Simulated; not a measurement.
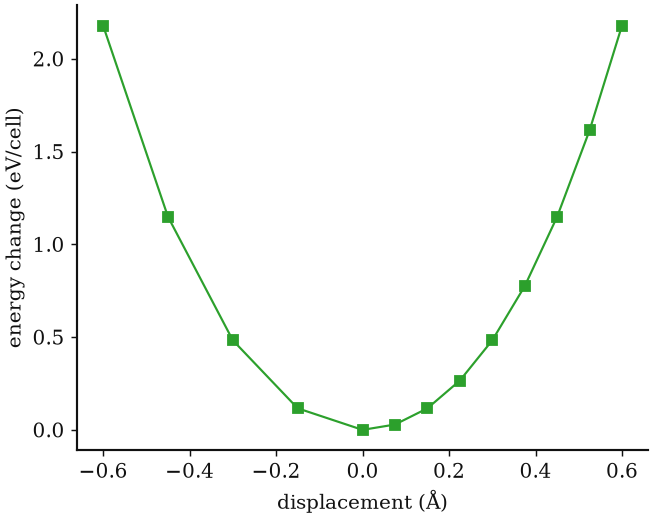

The plot gives the computed energy change against displacement for MgO, space group Fm-3m (No. 225).

Starting cell:
```yaml
crystal:
  lattice:
    - [4.20422, 0.00000, 0.00000]
    - [0.00000, -4.20422, 0.00000]
    - [0.00000, 0.00000, -4.20422]
  atoms:
    - { symbol: Mg, position: [0.00000, 0.00000, 0.00000] }
    - { symbol: Mg, position: [0.50000, 0.50000, 0.00000] }
    - { symbol: Mg, position: [0.50000, 0.00000, 0.50000] }
    - { symbol: Mg, position: [0.00000, 0.50000, 0.50000] }
    - { symbol: O, position: [0.50000, 0.00000, 0.00000] }
    - { symbol: O, position: [0.00000, 0.50000, 0.00000] }
    - { symbol: O, position: [0.00000, 0.00000, 0.50000] }
    - { symbol: O, position: [0.50000, 0.50000, 0.50000] }
```

How it was computed, with an electronic-structure code: one atom of a crystal moved along a line, all else fixed, by plane-wave density functional theory with PAW datasets, free energies less that of the undisturbed cell; scalar-relativistic. Level: r2SCAN, no spin polarisation.

```
       setting                                         value
   wave cutoff                                        500 eV
        k mesh                                         6×6×6
   occupations                                      Gaussian
smearing width                                       0.05 eV
       k shift                        (0, 0, 0) (mesh steps)
         start                                       relaxed
    moved atom                                             1
     direction  (-0.7071, 0.7071, 0) (Cartesian unit vector)
```

The points at displacement −0.45, −0.15, 0.3 and 0.6 follow from computed ones by symmetry.

Does the undistorted structure sit at the bottom of the curve?

Yes: the energy rises on both sides of the starting structure, which is therefore a minimum along this path.

What does the calculation give for the harmonic force constant k (E = k x²/2 near the start)?

10.2 eV/Å².

Run times: 9 of the runs behind this (r2SCAN single point; inputs of 8 atoms) needed 8.4 to 44 s of wall time each (median 37 s), on one thread of Arm Neoverse V1. Launch command: `dft run input.yaml --threads 1 --pin off --max-ram 2560MiB --backend cpu --events-out ev --progress --plain --runs-dir out`. The hosts were shared with other jobs. The program was a development build.
